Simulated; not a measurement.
## Single-point calculation of LiNbO3 (part 1 of 2)

The run: single-point calculation of LiNbO3 (slab, 20 atoms in the cell). Method and program: DFT PBE, scalar-relativistic, plane waves, PAW, no spin polarisation.

The structure derives from an entry of the Crystallography Open Database. Figures and captions count atoms from 1; the log counts them from 0 in places.

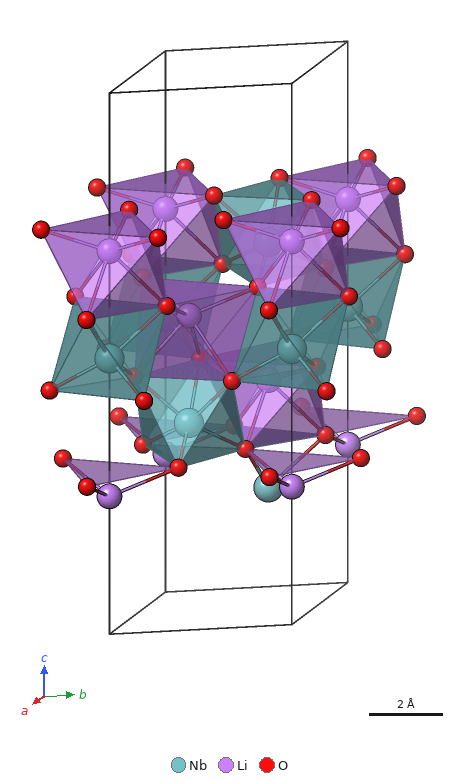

Figure 1. The input geometry (polyhedral view of the cell of the calculation, with the vacuum cut short, seen slightly off an axis; polyhedra are completed across the faces of the cell).

## Key numbers

| quantity | value |
| --- | --- |
| outcome | converged |
| electrons treated | 136 |
| free energy | −25839.4686 eV |
| work function, top face | 9.38 eV |
| work function, bottom face | 3.74 eV |
| Fermi energy | −0.491 eV |
| gap on the k-point mesh | none (metallic) |
| work function (upper face) | 9.38 eV |
| largest force (length of the vector) | 3.726 eV/Å |
| hardware | 2 threads of Intel Xeon (Granite Rapids), 32 GiB of memory available, shared host |
| wall time | 20 s (CPU time 40 s) |
| peak memory | 1.1 GiB |

## Remarks

Warnings of the run: the density in the vacuum is higher than it should be, so vacuum levels may be off; the exchange-correlation potential is rough where the density is thin.

## Input
```yaml
crystal:
  lattice:
    - [5.1895018112, 0.0, 0.0]
    - [-2.5947509056, 4.4942404015, 0.0]
    - [0.0, 0.0, 23.4628991585]
  atoms:
    - { symbol: Nb, position: [0.3333333333, 0.6666666667, 0.3196535922] }
    - { symbol: Li, position: [0.0, 0.0, 0.3508254824] }
    - { symbol: O, position: [0.6194762591, 0.6282504611, 0.3816945505] }
    - { symbol: O, position: [0.008774202, 0.3805237409, 0.3816945505] }
    - { symbol: O, position: [0.3717495389, 0.991225798, 0.3816945505] }
    - { symbol: Nb, position: [0.6666666667, 0.3333333333, 0.4192042113] }
    - { symbol: Li, position: [0.3333333333, 0.6666666667, 0.4503761015] }
    - { symbol: O, position: [0.3421075353, 0.2949171277, 0.4812451696] }
    - { symbol: O, position: [0.7050828723, 0.0471904076, 0.4812451696] }
    - { symbol: O, position: [0.9528095924, 0.6578924647, 0.4812451696] }
    - { symbol: Nb, position: [0.0, 0.0, 0.5187548304] }
    - { symbol: Li, position: [0.6666666667, 0.3333333333, 0.5499267206] }
    - { symbol: O, position: [0.2861429257, 0.9615837944, 0.5807957887] }
    - { symbol: O, position: [0.6754408687, 0.7138570743, 0.5807957887] }
    - { symbol: O, position: [0.0384162056, 0.3245591313, 0.5807957887] }
    - { symbol: Nb, position: [0.3333333333, 0.6666666667, 0.6183054495] }
    - { symbol: Li, position: [0.0, 0.0, 0.6494773397] }
    - { symbol: O, position: [0.008774202, 0.6282504611, 0.6803464078] }
    - { symbol: O, position: [0.3717495389, 0.3805237409, 0.6803464078] }
    - { symbol: O, position: [0.6194762591, 0.991225798, 0.6803464078] }
basis:
  ecutwfc: 420
kpoints:
  mp_grid: { grid: [6, 6, 1] }
hamiltonian:
  xc: pbe
scf:
  occupations: { method: gaussian, width: 0.05 }
output:
  forces: true
  stress: true
  eigenvalues: true
  write_density: true
  write_potential: true
  elf: true
  volumetric_format: npy
efield:
  axis: 3
  dipole_correction: true
```

Command:
```bash
dft run input.yaml --threads 2 --pin off --max-ram 5120MiB --backend cpu --events-out ev --progress --plain --runs-dir out
```

## Log
```
Engine: dft, x86_64-unknown-linux-gnu
Pseudopotentials: kind: paw
Pseudopotential: Nb, paw, valence charge 13, recommended cutoff 420 eV (normal), Nb.paw
Pseudopotential: Li, paw, valence charge 3, recommended cutoff 420 eV (normal), Li.paw
Pseudopotential: O, paw, valence charge 6, recommended cutoff 420 eV (normal), O.paw
Functional definition: PBE
  parameter kappa = 0.804
  parameter beta = 0.06672455060314922
  exchange = pbe_x(kappa = kappa, mu = beta*pi^2/3)
  correlation = pbe_c(beta = beta)
Crystal: 20 atoms, lattice volume = 547.222 Å³
Basis set: ecut = 420 eV, 10669 PW (Γ), exchange–correlation on 72×72×320 points (8 copies of the dense FFT grid, shifted against one another)
Bands: 88, of which v1, the nominal top of the filled ones, is band 68 counted from 1 (67 counted from 0)
Symmetry: 3 space group operations
Space group: P3 (ITA 143), of the structure as read, at distance tolerance 8.2e-5 Å
k-points: 8 of 36 (time reversal used)
Non-local potential: Nb, projectors of the file, l = 0: 3, l = 1: 2, l = 2: 2, l = 3: 1
Non-local potential: Li, projectors of the file, l = 0: 3, l = 1: 2, l = 2: 1
Non-local potential: O, projectors of the file, l = 0: 2, l = 1: 2, l = 2: 1
PAW form: soft (Blöchl's): semilocal exchange-correlation on the pseudo side does not see the compensation charge
PAW one-centre angular grid: Nb, 590 points (default); XC on 64 Gauss nodes
PAW one-centre angular grid: Li, 110 points (default); XC on 64 Gauss nodes
PAW one-centre angular grid: O, 110 points (default); XC on 64 Gauss nodes
Initial density: superposition of atomic densities (neutral atoms: chi_scale 0, normalization atom), corrected by the library's trained network
Initial wavefunctions: pseudopotential atomic-orbital guess
Functional: x = pbe(κ = 0.804, μ = 0.2195149727645171), c = pbe(β = 0.06672455060314922)
SCF iter   1: F=—  HF=-25839.538578 eV  |F-HF|=—  |Δ(HF+E_count)|=         —  Δρ=9.66e-3  dr2=2.53e0  ethr=1.77e-3  p=-0.682 e·Å  D=-2.26e-1 V/Å  ΔV_dip=5.29 eV  dr2_dipole=1.26e0  V_vac-E_F(+/−)=9.18/3.88 eV  ⟨swp⟩=7.9  Hψ=3254  notcnv=0  defer=50
efield: sawtooth ramp at fractional position 0.9500 (placed from the atoms, in the widest stretch of the axis that holds none; the zero of the levels goes with the place), width 0.1000; the density the first Hamiltonian is built on has a dipole p = -0.682 e·Å; the dipole correction subtracts the counter field D = -2.26e-1 V/Å, which shifts the + side's vacuum level by +5.29 eV against the − side's; the planar-averaged density in the ramp window peaks in size at 4.1e-5 e/Å³
preconditioner: auto → LDOS  [metal: Δε(μ)=0.007 eV  Ē_g=9.552 eV  σ=0.050 eV  W_gap=0.08  n_scr=94 (ndim 8)  ℏωp=15.6 eV  f_vac=0.518  D(μ)=33.52/eV (n_scr^D=342)  β→1.0]
SCF iter   2: F=—  HF=-25839.503362 eV  |F-HF|=—  |Δ(HF+E_count)|=   3.52e-2  Δρ=7.93e-3  dr2=1.48e0  ethr=1.77e-3  p=-0.712 e·Å  D=-2.36e-1 V/Å  ΔV_dip=5.53 eV  dr2_dipole=6.47e-1  V_vac-E_F(+/−)=9.33/3.80 eV  ⟨swp⟩=2.0  Hψ=842  notcnv=0  defer=63
SCF iter   3: F=—  HF=-25839.492589 eV  |F-HF|=—  |Δ(HF+E_count)|=   1.08e-2  Δρ=5.36e-3  dr2=3.45e-1  ethr=1.09e-3  p=-0.711 e·Å  D=-2.35e-1 V/Å  ΔV_dip=5.51 eV  dr2_dipole=1.90e-2  V_vac-E_F(+/−)=9.33/3.82 eV  ⟨swp⟩=1.9  Hψ=649  notcnv=0  defer=64
SCF iter   4: F=—  HF=-25839.488705 eV  |F-HF|=—  |Δ(HF+E_count)|=   3.88e-3  Δρ=5.15e-3  dr2=2.51e-1  ethr=2.53e-4  p=-0.718 e·Å  D=-2.37e-1 V/Å  ΔV_dip=5.57 eV  dr2_dipole=8.88e-3  V_vac-E_F(+/−)=9.34/3.77 eV  ⟨swp⟩=2.0  Hψ=686  notcnv=0  defer=70
SCF iter   5: F=—  HF=-25839.471603 eV  |F-HF|=—  |Δ(HF+E_count)|=   1.71e-2  Δρ=2.60e-3  dr2=8.33e-2  ethr=1.85e-4  p=-0.727 e·Å  D=-2.40e-1 V/Å  ΔV_dip=5.64 eV  dr2_dipole=1.78e-3  V_vac-E_F(+/−)=9.39/3.75 eV  ⟨swp⟩=2.0  Hψ=680  notcnv=0  defer=70
SCF iter   6: F=—  HF=-25839.469566 eV  |F-HF|=—  |Δ(HF+E_count)|=   2.04e-3  Δρ=1.89e-3  dr2=7.28e-2  ethr=6.13e-5  p=-0.732 e·Å  D=-2.42e-1 V/Å  ΔV_dip=5.68 eV  dr2_dipole=1.88e-2  V_vac-E_F(+/−)=9.40/3.73 eV  ⟨swp⟩=1.0  Hψ=728  notcnv=0  defer=70
SCF iter   7: F=—  HF=-25839.469722 eV  |F-HF|=—  |Δ(HF+E_count)|=   1.55e-4  Δρ=1.24e-3  dr2=1.96e-2  ethr=5.35e-5  p=-0.733 e·Å  D=-2.42e-1 V/Å  ΔV_dip=5.69 eV  dr2_dipole=2.52e-3  V_vac-E_F(+/−)=9.39/3.71 eV  ⟨swp⟩=1.8  Hψ=714  notcnv=0  defer=70
SCF iter   8: F=—  HF=-25839.467607 eV  |F-HF|=—  |Δ(HF+E_count)|=   2.11e-3  Δρ=5.85e-4  dr2=2.90e-3  ethr=1.44e-5  p=-0.733 e·Å  D=-2.42e-1 V/Å  ΔV_dip=5.68 eV  dr2_dipole=7.34e-5  V_vac-E_F(+/−)=9.39/3.70 eV  ⟨swp⟩=2.0  Hψ=711  notcnv=0  defer=70
SCF iter   9: F=—  HF=-25839.468420 eV  |F-HF|=—  |Δ(HF+E_count)|=   8.13e-4  Δρ=4.15e-4  dr2=3.56e-3  ethr=2.13e-6  p=-0.730 e·Å  D=-2.41e-1 V/Å  ΔV_dip=5.66 eV  dr2_dipole=1.48e-3  V_vac-E_F(+/−)=9.38/3.72 eV  ⟨swp⟩=2.0  Hψ=904  notcnv=0  defer=70
SCF iter  10: F=—  HF=-25839.468397 eV  |F-HF|=—  |Δ(HF+E_count)|=   2.33e-5  Δρ=1.62e-4  dr2=4.89e-4  ethr=2.13e-6  p=-0.728 e·Å  D=-2.41e-1 V/Å  ΔV_dip=5.65 eV  dr2_dipole=1.28e-4  V_vac-E_F(+/−)=9.38/3.73 eV  ⟨swp⟩=1.0  Hψ=619  notcnv=0  defer=70
SCF iter  11: F=—  HF=-25839.468530 eV  |F-HF|=—  |Δ(HF+E_count)|=   1.33e-4  Δρ=8.88e-5  dr2=1.28e-4  ethr=3.59e-7  p=-0.727 e·Å  D=-2.41e-1 V/Å  ΔV_dip=5.64 eV  dr2_dipole=3.51e-5  V_vac-E_F(+/−)=9.38/3.74 eV  ⟨swp⟩=2.0  Hψ=696  notcnv=0  defer=70
SCF iter  12: F=—  HF=-25839.468547 eV  |F-HF|=—  |Δ(HF+E_count)|=   1.72e-5  Δρ=3.35e-5  dr2=2.38e-5  ethr=9.39e-8  p=-0.727 e·Å  D=-2.40e-1 V/Å  ΔV_dip=5.64 eV  dr2_dipole=3.26e-6  V_vac-E_F(+/−)=9.38/3.74 eV  ⟨swp⟩=2.1  Hψ=813  notcnv=0  defer=70
SCF iter  13: F=—  HF=-25839.468631 eV  |F-HF|=—  |Δ(HF+E_count)|=   8.36e-5  Δρ=2.68e-5  dr2=4.27e-6  ethr=1.75e-8  p=-0.727 e·Å  D=-2.40e-1 V/Å  ΔV_dip=5.64 eV  dr2_dipole=7.11e-9  V_vac-E_F(+/−)=9.38/3.74 eV  ⟨swp⟩=2.0  Hψ=914  notcnv=0  defer=71
SCF iter  14: F=—  HF=-25839.468633 eV  |F-HF|=—  |Δ(HF+E_count)|=   2.01e-6  Δρ=2.93e-5  dr2=5.52e-6  ethr=3.14e-9  p=-0.727 e·Å  D=-2.40e-1 V/Å  ΔV_dip=5.64 eV  dr2_dipole=4.01e-7  V_vac-E_F(+/−)=9.38/3.74 eV  ⟨swp⟩=2.2  Hψ=1192  notcnv=0  defer=71
SCF iter  15: F=—  HF=-25839.468633 eV  |F-HF|=—  |Δ(HF+E_count)|=   2.04e-9  Δρ=1.28e-5  dr2=1.41e-6  ethr=3.14e-9  p=-0.727 e·Å  D=-2.40e-1 V/Å  ΔV_dip=5.64 eV  dr2_dipole=2.85e-7  V_vac-E_F(+/−)=9.38/3.74 eV  ⟨swp⟩=2.0  Hψ=770  notcnv=0  defer=71
SCF iter  16: F=—  HF=-25839.468633 eV  |F-HF|=—  |Δ(HF+E_count)|=   3.17e-7  Δρ=6.59e-6  dr2=3.54e-7  ethr=1.04e-9  p=-0.727 e·Å  D=-2.40e-1 V/Å  ΔV_dip=5.64 eV  dr2_dipole=4.66e-8  V_vac-E_F(+/−)=9.38/3.74 eV  ⟨swp⟩=2.0  Hψ=674  notcnv=0  defer=71
SCF iter  17: F=—  HF=-25839.468633 eV  |F-HF|=—  |Δ(HF+E_count)|=   1.70e-7  Δρ=2.98e-6  dr2=1.38e-7  ethr=2.60e-10  p=-0.727 e·Å  D=-2.40e-1 V/Å  ΔV_dip=5.64 eV  dr2_dipole=2.37e-8  V_vac-E_F(+/−)=9.38/3.74 eV  ⟨swp⟩=2.0  Hψ=848  notcnv=0  defer=71
SCF iter  18: F=—  HF=-25839.468634 eV  |F-HF|=—  |Δ(HF+E_count)|=   6.43e-8  Δρ=2.65e-6  dr2=1.03e-7  ethr=7.35e-11  p=-0.727 e·Å  D=-2.40e-1 V/Å  ΔV_dip=5.64 eV  dr2_dipole=1.57e-8  V_vac-E_F(+/−)=9.38/3.74 eV  ⟨swp⟩=22.6  Hψ=5825  notcnv=0
SCF iter  19: F=-25839.468634 eV  HF=-25839.468634 eV  |F-HF|=1.07e-8  |Δ(HF+E_count)|=   3.63e-8  Δρ=1.16e-6  dr2=2.10e-8  ethr=7.35e-11  p=-0.727 e·Å  D=-2.40e-1 V/Å  ΔV_dip=5.64 eV  dr2_dipole=4.49e-10  V_vac-E_F(+/−)=9.38/3.74 eV  ⟨swp⟩=10.2  Hψ=4407  notcnv=0
WARN: efield: at this solve's end the planar-averaged density reaches 1.24e-5 e/Å³ inside the ramp window [0.9074, 0.0926] (bound 1e-5 e/Å³); by the running means of the window's planes the mean density over a ramp is at most 1.13e-5 e/Å³, which is held to the bound (the quickstart, § The vacuum guard, A window that rings); the window's nearer edge stands 5.33 Å from this solve's nearest atom along the axis. Its work functions, free energy, forces, stress, dipole, levels and responses can be off, and this figure does not tell by how much. A short vacuum, a low `basis.ecutwfc` or `basis.ecutrho_ratio` and negative occupations (`scf.occupations.method`) can put density there. See the manual's quickstart, § The vacuum guard
SCF 1 converged in 19 iterations: F = -25839.468634 eV  dr2 = 2.10e-8
  greatest PAW one-centre occupation: 1.000 electrons in one spin orbital (limit 2), on the Li atom at site 1 (counted from 0), in its partial waves of l = 0
```

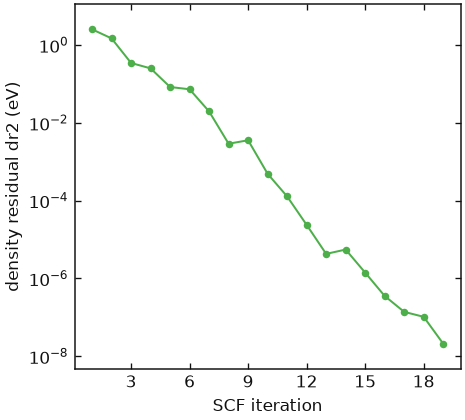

Figure 2. Convergence of the self-consistent field: density residual dr2 against the SCF iteration. The residual falls almost steadily, with no more than small rises.

```
WARN: The output density's exchange-correlation potential varies sharply where the density is thin. Do not read a vacuum level from v_tot or v_xc, or from such a field of the output density. On a cell that repeats whose density bears no net charge and no dipole along the vacuum's axis use v_es (v_loc + v_h of the components); under efield.dipole_correction with no amplitude use v_es + v_field, which holds any external_charges[].barrier, or the levels of the report's work_function block, which leave it out; under a non-zero efield.amplitude the vacuum is tilted and has no level; on a cell that repeats and bears such a dipole with no correction it is tilted too, and efield.dipole_correction with no amplitude gives each side of its ramp a level where efield: is served; in a cell that repeats whose density bears a net charge (total_charge, or a fill off its count) it is curved and has none; of a slab under crystal.periodic whose density bears no net charge use v_es, which has a level on each side, short of where the two are joined; of another it falls or rises all the way out and has none; of a slab beside external_charges read slab_vacuum_level instead, which it has where they leave it neutral. The grid or the basis barely resolves most such structure, and the values can differ between equally converged runs; as a rule a tighter scf.convergence.dr2_threshold does not remove it. Where the density itself ripples (under the LDA too) a higher basis.ecutwfc lessens it. The files hold the spikes' plane waves up to the density's cutoff. Files: v_tot_of_output_density and the like, and their columns of v_z.tsv (output.write_potential); v_xc_of_output_density and the like, and their columns of v_comp_z.tsv (output.write_potential_components). Measured: with its Gaussian average of σ = 0.25 Å subtracted twice, the exchange-correlation potential is over 0.1 eV at 71 of the grid points where the equally averaged density (valence and model cores) is under 1e-3 e/Å³, and 0.360 eV at the most among them, at an averaged density of 5.7e-7 e/Å³. The input density's (outcome.potential() and, of a run that writes arrays, v_tot and v_xc) is over 0.1 eV, so measured, at 29 points of its own thin density, 0.279 eV at the most. See output.write_potential in the manual, Limitations
SCF converged after 19 iterations
Free energy (F): -25839.468634 eV
Harris-Foulkes:  -25839.468634 eV  (|F-HF|=1.07e-8)
Internal energy: -25839.424513 eV  (E = F + TS)
E sigma→0 (E₀):  -25839.446573 eV
Entropy (-TS):   -0.044120 eV (-2.206 meV/atom)
Fermi energy:    -0.491367 eV
Dipole field:    D = -0.240258 V/Å  (p = -0.726574 e·Å, saw-weighted, corrected)
Work function:   Φ+ = 9.3822 eV   Φ− = 3.7449 eV
Levels:          The Fermi level and band energies are counted from a zero that moves with the ramp; work functions are not
Vacuum region:   at the solve's end the planar-averaged density reaches 1.24e-5 e/Å³ inside the ramp window [0.9074, 0.0926] (bound 1e-5 e/Å³); by the running means of the window's planes the mean density over a ramp is at most 1.13e-5 e/Å³, which is held to the bound (the quickstart, § The vacuum guard, A window that rings)
```
